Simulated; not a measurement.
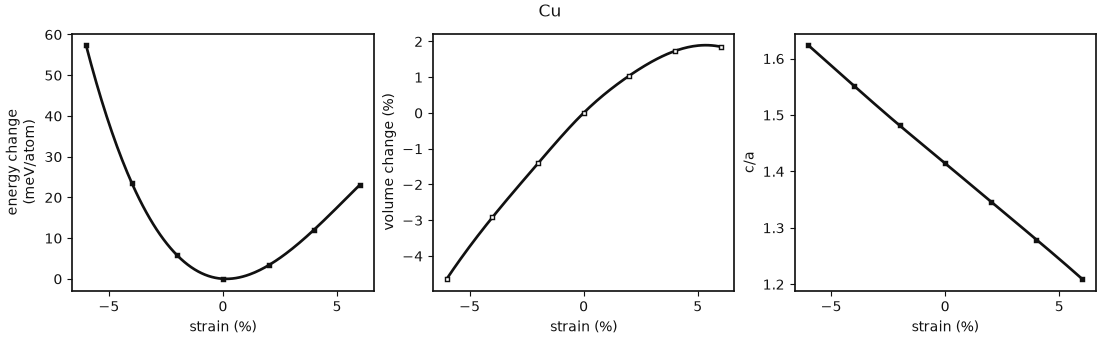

Figure. Energy change, volume change and c/a against strain for Cu, space group Fm-3m (No. 225).

The energy rises on both sides of the starting structure, which is therefore the lowest of these points. The energy change is 57.36 meV/atom at strain −6 % and 23.07 meV/atom at 6 %; the lowest computed point is at strain 0 % (0.00 meV/atom). The volume change rises from −4.64 % at strain −6 % to 1.85 % at 6 %. The c/a falls from 1.6236 at strain −6 % to 1.2094 at 6 %. The solid is metallic at every point.

Calculation: energy, stress and cell of a relaxed crystal along a series of strains, atoms and what the cell freedom names relaxed within the symmetry; plane waves with PAW datasets, Γ-centred k mesh; energies extrapolated to zero smearing. Level: PBEsol, no spin polarisation.

wave cutoff 420 eV; k mesh 20×20×14; occupations Gaussian; smearing width 0.1 eV; strain kind biaxial in the ab plane; cell freedom length and tilt of c free.

Cell as given: a = 2.520 Å, b = 2.520 Å, c = 3.563 Å, α = 90.00°, β = 90.00°, γ = 90.00°; 2 atoms.

Caveats: given cell holds a small stress on this mesh; stress is not monotonic along the series.

Wall-clock times with 2 atoms in the input: PBEsol single point, 13 s on one thread of Arm Neoverse V1; PBEsol cell relaxation (6 runs), 2 to 2.5 min each on one thread of Intel Xeon Platinum 8259CL (Skylake/Cascade Lake). The times give a sense of scale, and aren't a controlled comparison. The hosts were shared, so the times are rough. The program was a development build.
